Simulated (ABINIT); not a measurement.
## Ta2N: optical-spectrum calculation (part 2 of 2)

The same run, continued: Ta2N (P-3m1, 3 atoms in the cell); Kohn-Sham DFT of a periodic cell, PBE, PseudoDojo NC SR PBE v0.4.1 standard, no spin polarisation (ABINIT 10.8.3); cutoff 952.4 eV, 12×12×8 k-mesh, fermi-dirac of 0.05 eV. The structure derives from a Materials Project entry.

Geometry of the input (Å; fractional positions):
```
3.1129  0.0000  0.0000
-1.5564  2.6958  0.0000
0.0000  0.0000  4.8698
Ta 0.3333  0.6667  0.2547
Ta 0.6667  0.3333  0.7453
N  0.0000  0.0000  0.0000
```

## What the program printed, continued
```
--- !ResultsGS
iteration_state: {dtset: 1, }
comment   : Summary of ground state results
lattice_vectors:
- [  5.8824557,   0.0000000,   0.0000000, ]
- [ -2.9412279,   5.0943561,   0.0000000, ]
- [  0.0000000,   0.0000000,   9.2026658, ]
lattice_lengths: [   5.88246,    5.88246,    9.20267, ]
lattice_angles: [ 90.000,  90.000, 120.000, ] # degrees, (23, 13, 12)
lattice_volume:   2.7577927E+02
convergence: {deltae: -7.105E-13, res2:  1.671E-13, residm:  2.750E-04, diffor: null, }
etotal    :  -1.40670351E+02
entropy   :   0.00000000E+00
fermie    :   5.37342094E-01
cartesian_stress_tensor: # hartree/bohr^3
- [  7.46575268E-05,  -3.68661717E-13,   0.00000000E+00, ]
- [ -3.68661717E-13,   7.46575274E-05,   0.00000000E+00, ]
- [  0.00000000E+00,   0.00000000E+00,   2.65549716E-05, ]
pressure_GPa:  -1.7248E+00
xred      :
- [  3.3333E-01,   6.6667E-01,   2.5471E-01, Ta]
- [  6.6667E-01,   3.3333E-01,   7.4529E-01, Ta]
- [  0.0000E+00,   0.0000E+00,   0.0000E+00,  N]
cartesian_forces: # hartree/bohr
- [ -6.48467395E-29,   1.25531712E-28,  -1.50783209E-03, ]
- [  6.10322254E-29,  -1.18924780E-28,   1.50783209E-03, ]
- [  3.81451409E-30,  -6.60693221E-30,  -7.22801448E-20, ]
force_length_stats: {min:   7.22801448E-20, max:   1.50783209E-03, mean:   1.00522139E-03, }
...

 Integrated electronic density in atomic spheres:
 ------------------------------------------------
 Atom  Sphere_radius  Integrated_density
    1        2.00000          9.22781328
    2        2.00000          9.22781328
    3        2.00000          5.36110058
================================================================================

 ----iterations are completed or convergence reached----

 Mean square residual over all n,k,spin=   14.880E-07; max=  27.504E-05
 reduced coordinates (array xred) for    3 atoms
       0.333333333333      0.666666666667      0.254711000000
       0.666666666667      0.333333333333      0.745289000000
       0.000000000000      0.000000000000      0.000000000000
 rms dE/dt=  6.5412E-03; max dE/dt=  1.3876E-02; dE/dt below (all hartree)
    1       0.000000000000     -0.000000000000      0.013876074730
    2      -0.000000000000      0.000000000000     -0.013876074730
    3       0.000000000000      0.000000000000      0.000000000000

 cartesian coordinates (angstrom) at end:
    1      0.00000000003333     1.79721142841368     1.24040207095100
    2      1.55643075301667     0.89860571420684     3.62943892904900
    3      0.00000000000000     0.00000000000000     0.00000000000000

 cartesian forces (hartree/bohr) at end:
    1     -0.00000000000000     0.00000000000000    -0.00150783208707
    2      0.00000000000000    -0.00000000000000     0.00150783208707
    3      0.00000000000000    -0.00000000000000    -0.00000000000000
 frms,max,avg= 7.1079886E-04 1.5078321E-03   0.000E+00  0.000E+00  0.000E+00 h/b

 cartesian forces (eV/Angstrom) at end:
    1     -0.00000000000000     0.00000000000000    -0.07753584337692
    2      0.00000000000000    -0.00000000000000     0.07753584337692
    3      0.00000000000000    -0.00000000000000    -0.00000000000000
 frms,max,avg= 3.6550747E-02 7.7535843E-02   0.000E+00  0.000E+00  0.000E+00 e/A
 length scales=  5.882455714221  5.882455714032  9.202665766717 bohr
              =  3.112861506000  3.112861505900  4.869841000000 angstroms
 Fermi (or HOMO) energy (hartree) =   0.53734   Average Vxc (hartree)=  -0.48822
 Eigenvalues (hartree) for nkpt= 124  k points:
 kpt#   1, nband= 20, wtk=  0.00174, kpt=  0.0000  0.0000  0.0625 (reduced coord)
  -1.98582   -1.98307   -0.77276   -0.74674   -0.74674   -0.74223   -0.74223   -0.73835
  -0.10111    0.22890    0.31578    0.31578    0.35685    0.51063    0.52823    0.52823
   0.54953    0.54953    0.55128    0.58373
      occupation numbers for kpt#   1
   2.00000    2.00000    2.00000    2.00000    2.00000    2.00000    2.00000    2.00000
   2.00000    2.00000    2.00000    2.00000    2.00000    2.00000    1.98604    1.98604
   0.00262    0.00262    0.00102    0.00000
 prteigrs : prtvol=0 or 1, do not print more k-points.

--- !EnergyTerms
iteration_state     : {dtset: 1, }
comment             : Components of total free energy in Hartree
kinetic             :  4.12937797542869E+01
hartree             :  1.64941111638516E+01
xc                  : -3.26917674426430E+01
Ewald energy        : -1.08472771474162E+02
psp_core            :  5.46104957579312E+00
local_psp           : -7.10934386252272E+01
non_local_psp       :  8.33906453336735E+00
internal            : -1.40669972514733E+02
'-kT*entropy'       : -3.78080837434579E-04
total_energy        : -1.40670350595571E+02
total_energy_eV     : -3.82783524341364E+03
band_energy         : -1.22968518349031E+01
...

 Cartesian components of stress tensor (hartree/bohr^3)
  sigma(1 1)=  7.46575268E-05  sigma(3 2)=  0.00000000E+00
  sigma(2 2)=  7.46575274E-05  sigma(3 1)=  0.00000000E+00
  sigma(3 3)=  2.65549716E-05  sigma(2 1)= -3.68661717E-13

-Cartesian components of stress tensor (GPa)         [Pressure= -1.7248E+00 GPa]
- sigma(1 1)=  2.19650027E+00  sigma(3 2)=  0.00000000E+00
- sigma(2 2)=  2.19650029E+00  sigma(3 1)=  0.00000000E+00
- sigma(3 3)=  7.81274238E-01  sigma(2 1)= -1.08464022E-08

================================================================================
== DATASET  2 ==================================================================

--- !DatasetInfo
iteration_state: {dtset: 2, }
dimensions: {natom: 3, nkpt: 124, mband: 26, nsppol: 1, nspinor: 1, nspden: 1, mpw: 2751, }
cutoff_energies: {ecut:  35.0, pawecutdg:  -1.0, }
electrons: {nelect:   3.10000000E+01, charge:   0.00000000E+00, occopt:   3.00000000E+00, tsmear:   1.83746611E-03, }
meta: {optdriver: 0, ionmov: 0, optcell: 0, iscf: -3, paral_kgb: 0, }
...

 mkfilename : getden/=0, take file _DEN from output of DATASET   1.

 Exchange-correlation functional for the present dataset will be:
  GGA: Perdew-Burke-Ernzerhof functional - ixc=11
  J.P.Perdew, K.Burke, M.Ernzerhof, PRL 77, 3865 (1996)

 Real(R)+Recip(G) space primitive vectors, cartesian coordinates (Bohr,Bohr^-1):
 R(1)=  5.8824557  0.0000000  0.0000000  G(1)=  0.1699970  0.0981478  0.0000000
 R(2)= -2.9412279  5.0943561  0.0000000  G(2)=  0.0000000  0.1962957  0.0000000
 R(3)=  0.0000000  0.0000000  9.2026658  G(3)=  0.0000000  0.0000000  0.1086642
 Unit cell volume ucvol=  2.7577927E+02 bohr^3
 Angles (23,13,12)=  9.00000000E+01  9.00000000E+01  1.20000000E+02 degrees

 getcut: wavevector=  0.0000  0.0000  0.0000  ngfft=  32  32  50
         ecut(hartree)=     35.000   => boxcut(ratio)=   2.04013
--------------------------------------------------------------------------------

================================================================================

--- !BeginCycle
iteration_state: {dtset: 2, }
solver: {iscf: -3, nstep: 120, nline: 4, wfoptalg: 0, }
tolerances: {tolwfr: 1.00E-12, }
...

     iter   Etot(hartree)      deltaE(h)  residm     vres2
 Non-SCF case, kpt    1 (  0.00000  0.00000  0.06250), residuals and eigenvalues=
  9.02E-13  6.20E-13  3.05E-13  2.84E-13  5.91E-13  4.03E-13  3.32E-13  2.39E-13
  8.01E-13  5.30E-13  7.11E-13  4.32E-13  1.19E-13  1.41E-13  1.98E-13  9.67E-13
  3.69E-13  5.37E-13  3.57E-13  4.77E-13  7.86E-13  2.31E-13  7.80E-10  7.82E-10
  2.35E-08  1.67E-06
 -1.9858E+00 -1.9831E+00 -7.7276E-01 -7.4674E-01 -7.4674E-01 -7.4223E-01
 -7.4223E-01 -7.3835E-01 -1.0111E-01  2.2890E-01  3.1578E-01  3.1578E-01
  3.5685E-01  5.1063E-01  5.2823E-01  5.2823E-01  5.4953E-01  5.4953E-01
  5.5128E-01  5.8373E-01  5.8373E-01  7.1170E-01  7.8125E-01  7.8125E-01
  9.0670E-01  1.0017E+00
 prteigrs : prtvol=0 or 1, do not print more k-points.

--- !ResultsGS
iteration_state: {dtset: 2, }
comment   : Summary of ground state results
lattice_vectors:
- [  5.8824557,   0.0000000,   0.0000000, ]
- [ -2.9412279,   5.0943561,   0.0000000, ]
- [  0.0000000,   0.0000000,   9.2026658, ]
lattice_lengths: [   5.88246,    5.88246,    9.20267, ]
lattice_angles: [ 90.000,  90.000, 120.000, ] # degrees, (23, 13, 12)
lattice_volume:   2.7577927E+02
convergence: {deltae:  0.000E+00, res2:  0.000E+00, residm:  9.975E-13, diffor:  0.000E+00, }
etotal    :  -1.40670351E+02
entropy   :   0.00000000E+00
fermie    :   5.37342093E-01
cartesian_stress_tensor: null
pressure_GPa: null
xred      :
- [  3.3333E-01,   6.6667E-01,   2.5471E-01, Ta]
- [  6.6667E-01,   3.3333E-01,   7.4529E-01, Ta]
- [  0.0000E+00,   0.0000E+00,   0.0000E+00,  N]
cartesian_forces: null
force_length_stats: {min: null, max: null, mean: null, }
...

 Integrated electronic density in atomic spheres:
 ------------------------------------------------
 Atom  Sphere_radius  Integrated_density
    1        2.00000          9.22781327
    2        2.00000          9.22781327
    3        2.00000          5.36110055
================================================================================

 ----iterations are completed or convergence reached----

 Mean square residual over all n,k,spin=   45.469E-14; max=  99.745E-14
 reduced coordinates (array xred) for    3 atoms
       0.333333333333      0.666666666667      0.254711000000
       0.666666666667      0.333333333333      0.745289000000
       0.000000000000      0.000000000000      0.000000000000

 cartesian coordinates (angstrom) at end:
    1      0.00000000003333     1.79721142841368     1.24040207095100
    2      1.55643075301667     0.89860571420684     3.62943892904900
    3      0.00000000000000     0.00000000000000     0.00000000000000
 length scales=  5.882455714221  5.882455714032  9.202665766717 bohr
              =  3.112861506000  3.112861505900  4.869841000000 angstroms
 Eigenvalues (hartree) for nkpt= 124  k points:
 kpt#   1, nband= 26, wtk=  0.00174, kpt=  0.0000  0.0000  0.0625 (reduced coord)
  -1.98582   -1.98307   -0.77276   -0.74674   -0.74674   -0.74223   -0.74223   -0.73835
  -0.10111    0.22890    0.31578    0.31578    0.35685    0.51063    0.52823    0.52823
   0.54953    0.54953    0.55128    0.58373    0.58373    0.71170    0.78125    0.78125
   0.90670    1.00175
      occupation numbers for kpt#   1
   2.00000    2.00000    2.00000    2.00000    2.00000    2.00000    2.00000    2.00000
   2.00000    2.00000    2.00000    2.00000    2.00000    2.00000    1.98604    1.98604
   0.00262    0.00262    0.00102    0.00000    0.00000    0.00000    0.00000    0.00000
   0.00000    0.00000
 prteigrs : prtvol=0 or 1, do not print more k-points.

--- !EnergyTerms
iteration_state     : {dtset: 2, }
comment             : Components of total free energy in Hartree
kinetic             :  4.12937795761018E+01
hartree             :  1.64941111638516E+01
xc                  : -3.26917674426430E+01
Ewald energy        : -1.08472771474162E+02
psp_core            :  5.46104957579312E+00
local_psp           : -7.10934386252272E+01
non_local_psp       :  8.33906464571804E+00
internal            : -1.40669972580568E+02
'-kT*entropy'       : -3.78080842498692E-04
total_energy        : -1.40670350661410E+02
...

--- !EnergyTermsDC
iteration_state     : {dtset: 2, }
comment             : '"Double-counting" decomposition of free energy'
band_energy         : -1.22968518401187E+01
Ewald energy        : -1.08472771474162E+02
psp_core            :  5.46104957579312E+00
xc_dc               : -2.53613987762497E+01
internal            : -1.40669972514737E+02
'-kT*entropy'       : -3.78080842498692E-04
total_energy_dc     : -1.40670350595580E+02
...

================================================================================
== DATASET  3 ==================================================================

--- !DatasetInfo
iteration_state: {dtset: 3, }
dimensions: {natom: 3, nkpt: 124, mband: 22, nsppol: 1, nspinor: 1, nspden: 1, mpw: 2751, }
cutoff_energies: {ecut:  35.0, pawecutdg:  -1.0, }
electrons: {nelect:   3.10000000E+01, charge:   0.00000000E+00, occopt:   3.00000000E+00, tsmear:   1.83746611E-03, }
meta: {optdriver: 8, wfk_task: 7, }
...

 mkfilename : getwfk/=0, take file _WFK from output of DATASET   2.

 Exchange-correlation functional for the present dataset will be:
  GGA: Perdew-Burke-Ernzerhof functional - ixc=11
  J.P.Perdew, K.Burke, M.Ernzerhof, PRL 77, 3865 (1996)

--------------------------------------------------------------------------------

 Computation of velocity matrix elements (DDK)

 Parameters extracted from the Abinit header:
    ecut:     35.0
    nkpt:    1152
    mband:   26
    nsppol:  1
    nspinor: 1
    useylm:  0
    inclvkb: 2
    bmin: 1, bmax: 26
    Computing diagonal and off-diagonal matrix elements
    Between band index bmin: 1, bmax: 26

== END DATASET(S) ==============================================================
================================================================================

 -outvars: echo values of variables after computation  --------
            acell      5.8824557142E+00  5.8824557140E+00  9.2026657667E+00 Bohr
           etotal1    -1.4067035060E+02
           etotal2    -1.4067035060E+02
           etotal3     0.0000000000E+00
            fcart1    -6.4846739493E-29  1.2553171192E-28 -1.5078320871E-03
                       6.1032225405E-29 -1.1892477972E-28  1.5078320871E-03
                       3.8145140878E-30 -6.6069322065E-30 -7.2280144832E-20
            fcart3     0.0000000000E+00  0.0000000000E+00  0.0000000000E+00
                       0.0000000000E+00  0.0000000000E+00  0.0000000000E+00
                       0.0000000000E+00  0.0000000000E+00  0.0000000000E+00
            rprim      1.0000000000E+00  0.0000000000E+00  0.0000000000E+00
                      -5.0000000000E-01  8.6602540380E-01  0.0000000000E+00
                       0.0000000000E+00  0.0000000000E+00  1.0000000000E+00
           strten1     7.4657526811E-05  7.4657527374E-05  2.6554971589E-05
                       0.0000000000E+00  0.0000000000E+00 -3.6866171716E-13
           strten3     0.0000000000E+00  0.0000000000E+00  0.0000000000E+00
                       0.0000000000E+00  0.0000000000E+00  0.0000000000E+00
           xangst      3.3333253181E-11  1.7972114284E+00  1.2404020710E+00
                       1.5564307530E+00  8.9860571421E-01  3.6294389290E+00
                       0.0000000000E+00  0.0000000000E+00  0.0000000000E+00
             xred      3.3333333333E-01  6.6666666667E-01  2.5471100000E-01
                       6.6666666667E-01  3.3333333333E-01  7.4528900000E-01
                       0.0000000000E+00  0.0000000000E+00  0.0000000000E+00
 Calculation completed.
```

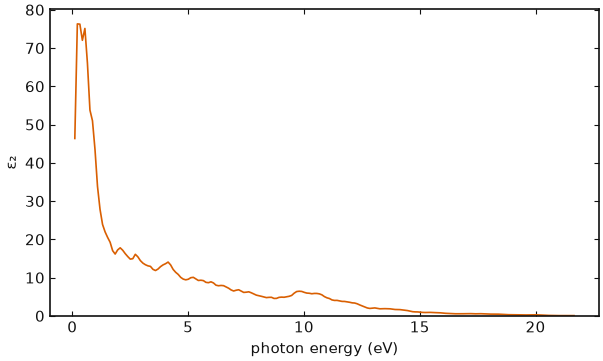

Imaginary part of the dielectric function (first component that the program prints). The highest peak, 76.3, lies at 0.22 eV.
